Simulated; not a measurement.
## Run report: Zn32CO31 (charge −1), single-point calculation (part 3 of 4)

Continued. System: Zn32CO31 (defect cell, 64 atoms in the cell, total charge −1). Method: DFT PBE, scalar-relativistic, plane waves, PAW, spin-polarised; cutoff 420 eV, 2×2×2 k-mesh, Gaussian smearing of 0.05 eV, collinear spins. The structure derives from a Materials Project entry.

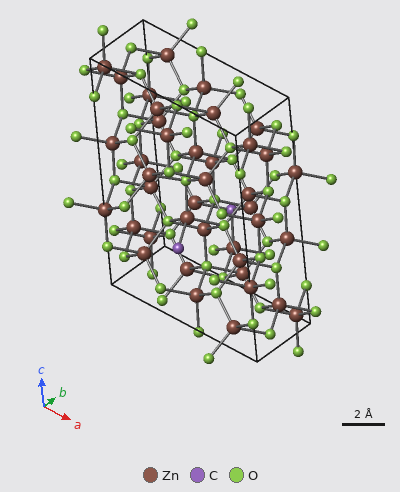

Figure 1. The input geometry (ball-and-stick view of the cell of the calculation, seen slightly off an axis; bonded neighbours outside the cell are drawn too). An atom can appear more than once, as a periodic image.

### Output, continued
```
  atom  45  O     -0.05571822     0.03950670    -0.06860272
  atom  46  O      0.05982228     0.04430285     0.04202005
  atom  47  O      0.05319703     0.01233854     0.05803325
  atom  48  O     -0.02901109    -0.02511979    -0.04878428
  atom  49  O     -0.06081272     0.37116340    -0.22068353
  atom  50  O      0.06201829     0.29762830     0.13192932
  atom  51  O     -0.13059222    -0.22127760    -0.23258732
  atom  52  O      0.10898260    -0.01727794     0.11411846
  atom  53  O     -0.01937929    -0.01078777    -0.05863270
  atom  54  O     -0.07273892    -0.20766491     0.23652078
  atom  55  O      0.04052625     0.03279271     0.06323463
  atom  56  O     -0.04052121    -0.01042417    -0.05363560
  atom  57  O     -0.36269700     0.01706042    -0.21267887
  atom  58  O     -0.23845620    -0.05527427     0.08570635
  atom  59  O     -0.05630524    -0.01871157    -0.06695069
  atom  60  O      0.03840566    -0.08420696     0.10999493
  atom  61  O      0.00450160    -0.00478587    -0.03373433
  atom  62  O      0.12981472     0.07019920    -0.15910292
  atom  63  O      0.24093632     0.11753550     0.22754205
  atom  64  O      0.01626124     0.01217966     0.03167127
  max |Σ_I F_I| component: 7.51e-6 eV/Å
--- Band table (eV; the first three rows and the last of 16) ---
  k-point 0 ↑: bands = ["-11.3718", "-11.0732", "-11.0418", "-10.9831", "-10.9765", "-10.8785", "-10.8772", "-10.8185", "-10.7870", "-10.7820", ... 143 levels left out ..., "2.2548", "2.2623", "2.2706", "2.2805", "2.2848", "2.2941", "2.2964", "2.3022", "2.3028", "2.3183", "2.3291", "2.3301", "2.3333", "2.3446", "2.3517", "2.3633", "2.3893", "2.3965", "2.4260", "2.4365", "2.4484", "2.4637", "2.4689", "2.4795", "2.4830", "2.5041", "2.5069", "2.5171", "2.5232",
      "2.5288", "2.5360", "2.5391", "2.5512", "2.5611", "2.5709", "2.6004", "2.6075", "2.6281", "2.6705", "2.7037", "2.9583", "2.9747", "3.0105", "3.0194", "3.0531", "3.0736", "3.1870", "3.2245", "3.2440", "3.2771", "3.2899", "3.3165", "3.3285", "3.3437", "3.3652", "3.3812", "3.3940", "3.4008", "3.4298", "3.4533", "3.5362", "3.8206", "3.8258", "3.9316", "3.9558", "4.0059", "4.0079", "4.0690", "4.0906",
      "4.0913", "4.0984", "4.1099", "4.1537", "4.1600", "4.2038", "4.2569", "4.3583", "4.4152", "4.4238", "4.4456", "4.4626", "4.5392", "4.6635", "4.7441", "4.8663", "4.8877", "4.8943", "4.9039", "4.9250", "4.9877", "4.9946", "5.0054", "5.0521", "5.0836", "5.1225", "5.1313", "5.1387", "5.1625", "5.1763", "5.2050", "5.2441", "5.2521", "5.2863", "5.4396", "5.5813", "5.5982", "5.6019", "5.6311", "5.6410",
      "5.6622", "5.6792", "5.6938", "5.7355", "5.7768", "5.8314", "5.8362", "5.8522", "5.8577", "5.8768", "5.8845", "5.8978", "5.9114", "5.9193", "5.9902", "6.0564", "6.0881", "6.1245", "6.2024", "6.2313", "6.4457", "6.5246", "6.5990", "7.3674", "7.5044", "7.6983", "7.7145", "10.1557", "10.1840", "11.0620", "11.1132", "11.2998", "11.3379", "11.3730", "11.4592", "11.6265", "11.6503", "12.0113", "12.1751", "12.5348",
      "12.6151", "12.6757", "12.7440", "12.8650", "12.9365", "13.1993", "13.2591", "13.3134", "13.3780", "13.5172", "13.5210", "13.5386", "13.6218", "13.7023", "13.7168", "14.1105", "14.3611", "14.3868", "14.5316", "14.5585", "14.6057", "14.6429", "14.7466", "14.8450", "14.9350", "15.0015", "15.0618", "15.1755", "15.1927", "15.2285", "15.2604", "15.2932", "15.3472", "15.3616", "15.4097", "15.4473", "15.4629", "15.4806", "15.5013", "15.6374",
      "15.6963", "15.8625", "15.8979", "15.9127", "15.9570", "15.9849", "15.9914", "16.1419", "16.2535", "16.3543", "16.4783"]
  k-point 1 ↑: bands = ["-11.3390", "-11.2071", "-10.9880", "-10.9812", "-10.8993", "-10.8873", "-10.8587", "-10.8035", "-10.7881", "-10.7758", ... 143 levels left out ..., "2.2501", "2.2545", "2.2573", "2.2639", "2.2715", "2.2842", "2.2874", "2.2980", "2.3003", "2.3117", "2.3186", "2.3253", "2.3331", "2.3378", "2.3488", "2.3692", "2.3734", "2.3837", "2.4009", "2.4058", "2.4233", "2.4278", "2.4335", "2.4537", "2.4725", "2.4873", "2.4984", "2.5073", "2.5234",
      "2.5714", "2.5770", "2.6095", "2.6107", "2.6288", "2.6392", "2.6421", "2.6509", "2.6833", "2.7457", "2.9033", "2.9336", "2.9378", "2.9448", "2.9625", "2.9664", "2.9782", "3.0130", "3.0516", "3.0974", "3.1276", "3.1930", "3.2804", "3.3744", "3.4218", "3.4363", "3.5630", "3.6072", "3.6566", "3.6644", "3.6746", "3.7014", "3.7148", "3.7579", "3.8072", "3.8122", "3.8392", "3.8516", "3.9249", "3.9549",
      "3.9839", "4.0245", "4.0396", "4.0657", "4.0950", "4.1310", "4.1780", "4.3016", "4.3147", "4.3335", "4.4241", "4.5227", "4.7192", "4.8297", "4.8669", "4.8831", "4.9398", "4.9543", "4.9800", "4.9995", "5.0496", "5.0644", "5.1110", "5.1557", "5.2023", "5.2213", "5.2412", "5.2956", "5.3852", "5.3959", "5.4179", "5.4219", "5.4344", "5.4470", "5.4559", "5.4657", "5.4777", "5.5123", "5.5275", "5.5580",
      "5.5760", "5.6033", "5.6306", "5.6364", "5.6490", "5.7121", "5.7303", "5.7412", "5.7797", "5.7837", "5.8060", "5.8666", "5.9210", "5.9527", "5.9731", "5.9970", "6.0094", "6.1262", "6.1325", "6.3030", "6.4072", "6.4331", "6.4925", "7.2111", "7.4157", "7.6936", "8.6935", "8.7880", "10.9908", "11.0837", "11.1228", "11.1442", "11.6031", "11.6629", "11.9768", "12.0291", "12.0577", "12.0778", "12.0964", "12.1604",
      "12.2348", "12.2588", "12.2748", "12.4313", "12.5111", "12.5991", "12.7775", "13.1985", "13.9267", "13.9447", "14.0202", "14.0541", "14.0919", "14.1185", "14.1739", "14.3222", "14.3483", "14.4102", "14.4328", "14.6426", "14.7393", "14.7535", "14.7842", "14.8054", "14.8482", "14.8872", "14.9400", "15.0043", "15.0598", "15.0722", "15.1212", "15.1713", "15.1951", "15.2079", "15.2238", "15.2533", "15.3022", "15.3299", "15.3392", "15.4079",
      "15.4552", "15.5138", "15.6508", "15.6932", "16.0415", "16.0963", "16.1117", "16.1733", "16.2255", "16.2522", "16.4301"]
  k-point 2 ↑: bands = ["-11.2359", "-11.2104", "-11.0446", "-11.0363", "-10.9207", "-10.9026", "-10.8792", "-10.8628", "-10.8131", "-10.7843", ... 143 levels left out ..., "2.2563", "2.2647", "2.2735", "2.2796", "2.2837", "2.2937", "2.2958", "2.3080", "2.3112", "2.3184", "2.3228", "2.3291", "2.3383", "2.3396", "2.3471", "2.3652", "2.3694", "2.3772", "2.3954", "2.4077", "2.4130", "2.4183", "2.4518", "2.4610", "2.4759", "2.5028", "2.5047", "2.5138", "2.5291",
      "2.5373", "2.5478", "2.5707", "2.5727", "2.5828", "2.5954", "2.6042", "2.6246", "2.6503", "2.7221", "2.9269", "2.9431", "2.9537", "2.9832", "2.9997", "3.0213", "3.1045", "3.1177", "3.1589", "3.1906", "3.2215", "3.2395", "3.3019", "3.3406", "3.3687", "3.3803", "3.4238", "3.4475", "3.4943", "3.5278", "3.5860", "3.5998", "3.6610", "3.6770", "3.8037", "3.8182", "3.9031", "3.9156", "3.9752", "4.0085",
      "4.0424", "4.0667", "4.0856", "4.1926", "4.3309", "4.3501", "4.3745", "4.4009", "4.4694", "4.5156", "4.5430", "4.5609", "4.5643", "4.6222", "4.7567", "4.7923", "4.8247", "4.8475", "4.8800", "4.8876", "4.9536", "4.9902", "5.0478", "5.0631", "5.1453", "5.2013", "5.2244", "5.2278", "5.3159", "5.3654", "5.3756", "5.3887", "5.4033", "5.4826", "5.4985", "5.5109", "5.5127", "5.5454", "5.5728", "5.5937",
      "5.6070", "5.6177", "5.6456", "5.6473", "5.6635", "5.6986", "5.7102", "5.7285", "5.7488", "5.7589", "5.8176", "5.8364", "5.8884", "5.9108", "5.9964", "6.0936", "6.1335", "6.1679", "6.2305", "6.2631", "6.3071", "6.4177", "6.4431", "7.3219", "7.3773", "7.5826", "9.2748", "9.2852", "10.1236", "10.1915", "11.2847", "11.3376", "11.3797", "11.3977", "11.6504", "11.7109", "11.8562", "11.9310", "12.3059", "12.3240",
      "12.4650", "12.4794", "12.7064", "12.7570", "13.1194", "13.1418", "13.2136", "13.2623", "13.3695", "13.5564", "13.7391", "13.7701", "13.8083", "13.8923", "13.9841", "14.3380", "14.4609", "14.5419", "14.6078", "14.6285", "14.6545", "14.7478", "14.8146", "14.8636", "14.9645", "14.9730", "14.9801", "15.0488", "15.0625", "15.0823", "15.1246", "15.1654", "15.2524", "15.2780", "15.3085", "15.3277", "15.3919", "15.4255", "15.4429", "15.4632",
      "15.5353", "15.5715", "15.7114", "15.8293", "15.8751", "16.0261", "16.1006", "16.1189", "16.2069", "16.3854", "16.5725"]
  k-point 7 ↓: bands = ["-11.1266", "-11.1251", "-11.0857", "-11.0782", "-11.0054", "-10.9744", "-10.8776", "-10.8578", "-10.8108", "-10.7921", ... 143 levels left out ..., "2.2588", "2.2733", "2.2820", "2.2893", "2.3042", "2.3096", "2.3132", "2.3202", "2.3284", "2.3366", "2.3483", "2.3607", "2.3649", "2.3697", "2.3747", "2.3853", "2.3908", "2.4029", "2.4080", "2.4221", "2.4338", "2.4499", "2.4697", "2.4859", "2.4946", "2.5057", "2.5093", "2.5335", "2.5438",
      "2.5488", "2.5540", "2.5664", "2.5724", "2.5819", "2.6031", "2.6171", "2.6409", "2.6744", "2.6952", "2.7234", "2.8235", "2.8510", "2.8715", "2.9304", "2.9420", "2.9753", "2.9888", "3.0520", "3.0913", "3.1742", "3.1927", "3.2043", "3.2109", "3.2758", "3.3171", "3.3737", "3.3912", "3.4109", "3.4433", "3.5069", "3.5277", "3.7481", "3.7909", "3.8301", "3.8491", "4.0731", "4.1135", "4.1376", "4.1458",
      "4.1611", "4.1908", "4.3926", "4.4104", "4.4231", "4.4447", "4.4646", "4.4968", "4.5121", "4.5788", "4.6503", "4.6553", "4.6980", "4.7944", "4.9099", "4.9182", "4.9451", "4.9665", "4.9771", "4.9957", "5.0397", "5.0415", "5.0662", "5.0735", "5.1301", "5.1455", "5.1619", "5.1709", "5.1880", "5.1898", "5.2096", "5.2267", "5.2375", "5.2844", "5.3617", "5.3663", "5.3808", "5.4049", "5.4225", "5.4555",
      "5.4677", "5.5004", "5.5088", "5.6060", "5.6214", "5.6972", "5.7567", "5.8668", "5.8820", "5.8946", "5.9200", "5.9329", "6.0164", "6.0931", "6.1099", "6.1945", "6.2028", "6.2365", "6.3015", "6.3069", "6.3105", "6.3346", "6.3612", "7.6329", "8.0072", "8.1853", "9.9598", "9.9958", "10.0208", "10.1243", "10.3283", "10.4375", "11.3160", "11.4326", "11.5157", "11.5659", "12.2619", "12.3299", "12.5589", "12.6369",
      "12.6457", "12.7521", "12.7885", "12.8190", "12.8449", "12.8659", "12.9553", "13.0497", "13.2144", "13.2816", "13.3682", "13.5035", "13.6799", "14.3209", "14.3943", "14.5895", "14.7041", "14.7123", "14.7409", "14.7801", "14.8504", "14.8695", "14.9401", "14.9577", "14.9602", "14.9771", "14.9879", "15.0030", "15.0388", "15.0855", "15.1303", "15.1696", "15.2008", "15.2301", "15.2679", "15.3132", "15.3709", "15.6326", "15.6563", "15.7962",
      "15.8779", "15.8991", "15.9241", "16.1278", "16.1753", "16.1992", "16.2206", "16.2347", "16.2656", "16.3242", "16.4157"]
--- Löwdin populations: 64 sites ---
  site symbol       q [e]    m [muB]
     0     Zn     10.5825     0.0007
     1     Zn     10.5823    -0.0001
     2     Zn     10.5822    -0.0007
     3     Zn     10.5841    -0.0005
     4     Zn     10.5845     0.0001
     5     Zn     10.5809     0.0382
     6     Zn     10.5826    -0.0007
     7     Zn     10.5832    -0.0004
     8     Zn     10.5831     0.0002
     9     Zn     10.5830    -0.0003
    10     Zn     10.5867     0.0329
    11     Zn     10.5840    -0.0006
    12     Zn     10.5843    -0.0003
    13     Zn     10.5830    -0.0007
    14     Zn     10.5827    -0.0005
    15     Zn     10.5821    -0.0007
    16     Zn     10.6104     0.0164
    17     Zn     10.6094     0.0170
    18     Zn     10.5826     0.0002
    19     Zn     10.5816    -0.0006
    20     Zn     10.5811    -0.0005
    21     Zn     10.5809     0.0007
    22     Zn     10.5825     0.0004
    23     Zn     10.5832    -0.0007
    24     Zn     10.5828    -0.0007
    25     Zn     10.5817    -0.0012
    26     Zn     10.5829    -0.0007
    27     Zn     10.5824    -0.0003
    28     Zn     10.5827    -0.0005
    29     Zn     10.5821    -0.0011
    30     Zn     10.5830    -0.0007
    31     Zn     10.5841    -0.0005
    32      C      5.6450     0.8972
    33      O      7.2680     0.0002
    34      O      7.2648     0.0017
    35      O      7.2673    -0.0005
    36      O      7.2682     0.0000
    37      O      7.2667     0.0015
    38      O      7.2657     0.0021
    39      O      7.2638     0.0017
    40      O      7.2650     0.0009
    41      O      7.2550     0.0413
    42      O      7.2635     0.0017
    43      O      7.2670    -0.0002
    44      O      7.2658    -0.0001
    45      O      7.2633     0.0013
    46      O      7.2635    -0.0001
    47      O      7.2638    -0.0001
    48      O      7.2612     0.0127
    49      O      7.2580     0.0225
    50      O      7.2546     0.0278
    51      O      7.2659     0.0004
    52      O      7.2655    -0.0002
    53      O      7.2557     0.0248
    54      O      7.2647     0.0014
    55      O      7.2659    -0.0002
    56      O      7.2572     0.0205
    57      O      7.2605     0.0196
    58      O      7.2645     0.0010
    59      O      7.2652     0.0004
    60      O      7.2657    -0.0000
    61      O      7.2568     0.0274
    62      O      7.2534     0.0311
    63      O      7.2643    -0.0001
  spilling = 0.009565 (of n_electrons = 575.000000)
--- Bader charges: 64 sites ---
  site symbol  charge [e]  shift [e]    m [muB]
     0     Zn      1.2145     0.0117     0.0018
     1     Zn      1.2084     0.0122     0.0005
     2     Zn      1.2133     0.0120    -0.0002
     3     Zn      1.2063     0.0121    -0.0004
     4     Zn      1.2062     0.0121     0.0007
     5     Zn      1.1278     0.0110     0.0951
     6     Zn      1.2128     0.0119    -0.0004
     7     Zn      1.2103     0.0121    -0.0002
     8     Zn      1.2143     0.0117     0.0012
     9     Zn      1.2085     0.0122     0.0003
    10     Zn      1.1193     0.0111     0.0833
    11     Zn      1.2067     0.0121    -0.0004
    12     Zn      1.2055     0.0121     0.0003
    13     Zn      1.2126     0.0120    -0.0003
    14     Zn      1.2114     0.0120    -0.0003
    15     Zn      1.2135     0.0119    -0.0004
    16     Zn      1.0611     0.0123     0.0415
    17     Zn      1.0596     0.0124     0.0433
    18     Zn      1.2113     0.0120     0.0021
    19     Zn      1.2055     0.0127    -0.0006
    20     Zn      1.2065     0.0126    -0.0004
    21     Zn      1.2096     0.0123     0.0038
    22     Zn      1.2093     0.0121     0.0025
    23     Zn      1.2101     0.0121    -0.0004
    24     Zn      1.2093     0.0121     0.0003
    25     Zn      1.2096     0.0123     0.0012
    26     Zn      1.2102     0.0120    -0.0007
    27     Zn      1.2100     0.0122     0.0009
    28     Zn      1.2100     0.0121    -0.0003
    29     Zn      1.2125     0.0119    -0.0011
    30     Zn      1.2098     0.0120    -0.0007
    31     Zn      1.2077     0.0121    -0.0004
    32      C     -1.1233     0.0134     0.7388
    33      O     -1.2341     0.0124    -0.0003
    34      O     -1.2312     0.0121     0.0015
    35      O     -1.2325     0.0125    -0.0008
    36      O     -1.2343     0.0124    -0.0004
    37      O     -1.2321     0.0122     0.0013
    38      O     -1.2316     0.0122     0.0021
    39      O     -1.2310     0.0120     0.0015
    40      O     -1.2318     0.0120     0.0007
    41      O     -1.2216     0.0115     0.0394
    42      O     -1.2304     0.0120     0.0023
    43      O     -1.2316     0.0122    -0.0004
    44      O     -1.2317     0.0121    -0.0003
    45      O     -1.2306     0.0120     0.0019
    46      O     -1.2314     0.0120    -0.0003
    47      O     -1.2313     0.0120    -0.0003
    48      O     -1.2284     0.0118     0.0131
    49      O     -1.2253     0.0117     0.0231
    50      O     -1.2233     0.0117     0.0283
    51      O     -1.2321     0.0121     0.0000
    52      O     -1.2318     0.0121    -0.0003
    53      O     -1.2248     0.0118     0.0246
    54      O     -1.2312     0.0121     0.0013
    55      O     -1.2315     0.0121    -0.0003
    56      O     -1.2242     0.0117     0.0220
    57      O     -1.2272     0.0120     0.0203
    58      O     -1.2309     0.0121     0.0009
    59      O     -1.2319     0.0120     0.0002
    60      O     -1.2319     0.0121    -0.0002
    61      O     -1.2248     0.0119     0.0271
    62      O     -1.2224     0.0117     0.0318
    63      O     -1.2313     0.0120    -0.0002
  estimated error of the sums over rays = 3.9e-4 e
```

Timing: the run behind this (64 atoms in its input) took 5.2 min (wall time) on 8 threads of Arm Neoverse V1, with a peak memory of 10 GiB. Command: `dft run input.yaml --threads 8 --pin off --max-ram 16384MiB --backend cpu --events-out ev --progress --plain --runs-dir out`. The host was shared, and the program was a development build.
